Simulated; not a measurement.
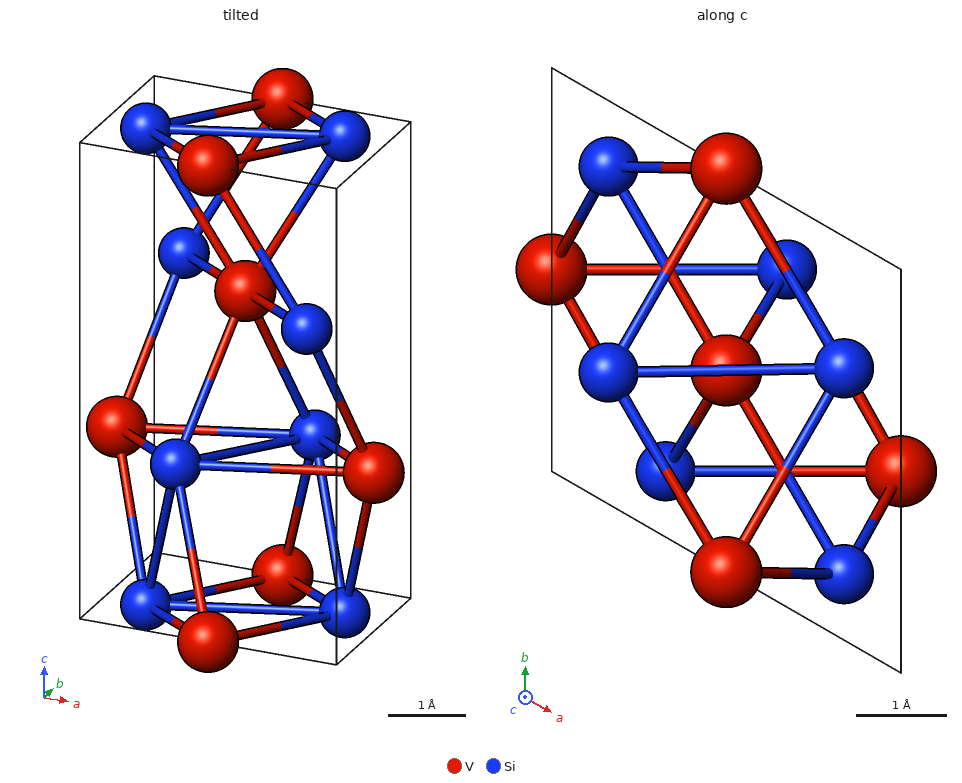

Ball-and-stick model, viewed slightly off an axis and along the c axis. One conventional unit cell is outlined, and atoms on its boundary appear in each equivalent place. Cell: a = 4.52 Å, b = 4.52 Å, c = 6.32 Å, α = 90.00°, β = 90.00°, γ = 120.00°.

The structure was taken from a structure as deposited in the Crystallography Open Database. Earlier steps of the study may have refined or changed the cell and positions. It was run through an electronic-structure code as a DFT input.

### Explain the picture.

Chemical formula VSi2. The lattice is primitive hexagonal and the space group P6_422 (No. 181). Content of the cell: 3 V, 6 Si (Z = 3). The coordination, counted out to bonding distance, is V 10 and Si 10. Some metal-metal contacts may not be counted.

The numbers come from DFT PBEsol, scalar-relativistic, plane waves, PAW, using a cutoff energy of 420 eV, a 12×12×6 grid in reciprocal space, Gaussian smearing of 0.1 eV, no spin polarisation.

### Classify it as metallic or gapped, with the value.

No gap: in this calculation bands cross the Fermi level.

### How charged are the atoms, by the Bader scheme?

V +0.74 e; Si -0.37 e.

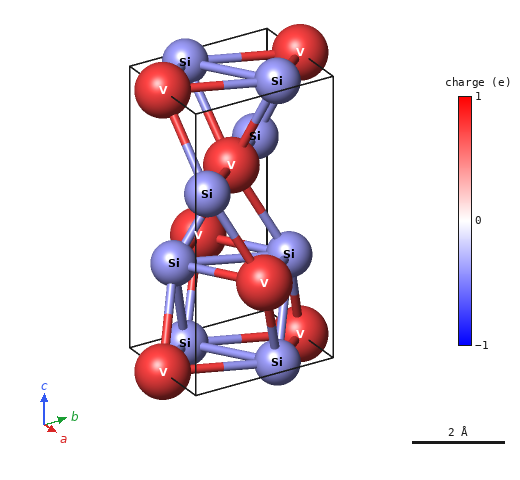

The atoms coloured by those charges. The run's cell of 9 atoms is drawn.

### Does this geometry sit at a stationary point of the energy?

Yes. All forces vanish to within 0.01 eV/Å. The pressure is 0.0 GPa, close to zero.

Time and hardware: a run of the PBEsol single point behind this (9 atoms in its input) needed 2.4 min (wall time) on 2 threads of Intel Xeon 6975P-C (Granite Rapids), with a peak memory of 0.93 GiB. Launch command: `dft run input.yaml --threads 2 --pin off --max-ram 5120MiB --backend cpu --events-out ev --progress --plain --runs-dir out`. The host was shared with other jobs. The program was a development build.
